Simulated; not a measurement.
Consider Ga$_{15}$CuAs$_{16}$ (cell with a defect).

The calculation's input:

```
crystal:
  lattice:
    - [5.6579528202, 5.6579528202, -5.6579528202]
    - [-5.6579528202, -5.6579528202, -5.6579528202]
    - [-5.6579528202, 5.6579528202, 5.6579528202]
  atoms:
    - { symbol: Cu, position: [0.2364393081, -0.012928594, 0.737745789], spin: 2.0 }
    - { symbol: Ga, position: [0.5, 0.75, 0.75] }
    - { symbol: Ga, position: [0.75, 0.5, 0.75] }
    - { symbol: Ga, position: [0.75, 0.0, 0.25] }
    - { symbol: Ga, position: [0.0, 1.0, 0.0] }
    - { symbol: Ga, position: [0.25, 0.75, 0.0] }
    - { symbol: Ga, position: [0.5, 0.5, 0.0] }
    - { symbol: Ga, position: [0.75, 0.25, 0.0] }
    - { symbol: Ga, position: [0.0, 0.25, 0.75] }
    - { symbol: Ga, position: [0.5, 0.0, 0.5] }
    - { symbol: Ga, position: [0.75, 0.75, 0.5] }
    - { symbol: Ga, position: [0.0, 0.75, 0.25] }
    - { symbol: Ga, position: [0.25, 0.5, 0.25] }
    - { symbol: Ga, position: [0.5, 0.25, 0.25] }
    - { symbol: Ga, position: [0.0, 0.5, 0.5] }
    - { symbol: Ga, position: [0.25, 0.25, 0.5] }
    - { symbol: As, position: [0.2451014153, -0.0037933791, -0.0061210039] }
    - { symbol: As, position: [0.5, 0.75, 0.0] }
    - { symbol: As, position: [0.75, 0.5, 0.0] }
    - { symbol: As, position: [0.75, 0.0, 0.5] }
    - { symbol: As, position: [0.0, 0.0, 0.25] }
    - { symbol: As, position: [0.25, 0.75, 0.25] }
    - { symbol: As, position: [0.5, 0.5, 0.25] }
    - { symbol: As, position: [0.75, 0.25, 0.25] }
    - { symbol: As, position: [0.0, 0.25, 0.0] }
    - { symbol: As, position: [0.503641357, 0.0042516516, 0.7493353351] }
    - { symbol: As, position: [0.75, 0.75, 0.75] }
    - { symbol: As, position: [0.0121308762, 0.7671552702, 0.513011129] }
    - { symbol: As, position: [0.25, 0.5, 0.5] }
    - { symbol: As, position: [0.5, 0.25, 0.5] }
    - { symbol: As, position: [0.0, 0.5, 0.75] }
    - { symbol: As, position: [0.2443250857, 0.2322677398, 0.7316030157] }
  host:
    lattice:
      - [0.0, 2.8289764101, 2.8289764101]
      - [2.8289764101, 0.0, 2.8289764101]
      - [2.8289764101, 2.8289764101, 0.0]
    atoms:
      - { symbol: Ga, position: [0.0, 0.0, 0.0] }
      - { symbol: As, position: [0.75, 0.75, 0.75] }
basis:
  ecutwfc: 420
  xc_grid: 2
kpoints:
  mp_grid: { grid: [3, 3, 3], shift: [0.0, 0.0, 0.0] }
hamiltonian:
  xc: pbesol
scf:
  occupations: { method: gaussian, width: 0.02 }
output:
  forces: true
  stress: false
  eigenvalues: true
  populations: true
  charged_corrections:
    defect_position: [0.25, 0.0, 0.75]
    epsilon: [[16.1952, 0.0, 0.0], [0.0, 16.1952, 0.0], [0.0, 0.0, 16.1952]]
  write_density: true
  write_potential: true
  elf: true
  volumetric_format: npy
magnetization:
  spin_polarized: true
relax:
  adjacent_minimum: "off"
  f_tol: 0.025
  max_steps: 45
```

Command:

```sh
dft run input.yaml --threads 4 --pin off --max-ram 8192MiB --backend cpu --events-out ev --progress --plain --runs-dir out
```

The fields are those of the relaxed geometry.

Spin-polarised.

The calculation used DFT PBEsol, scalar-relativistic, plane waves, PAW.

**Predict the valence pseudo-density and electron localisation function between the atoms.**

Cu–As (2.35 Å): the density is about 0.52 e/Å³ at the midpoint; the ELF peaks at about 0.75 between the atoms.
Ga–As (2.46 Å): ρ is about 0.47 e/Å³ halfway; the ELF peaks at about 0.80 between the atoms.

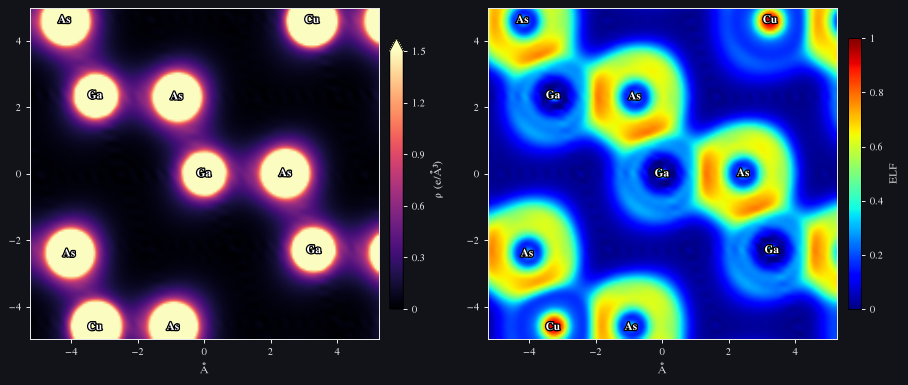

Computed valence pseudo-density and electron localisation function on the (010) plane of the calculation cell, in this order. 

Core electrons are frozen (PAW), and the valence fields are smoothed inside the atomic spheres.

Time and hardware: the PBEsol relaxation behind this (32 atoms in its input) took 11 min of wall time on 4 threads of AMD EPYC 9R45 (Zen 5), with a peak memory of 6.3 GiB. The machine was shared, so the time is rough. The program was a development build.
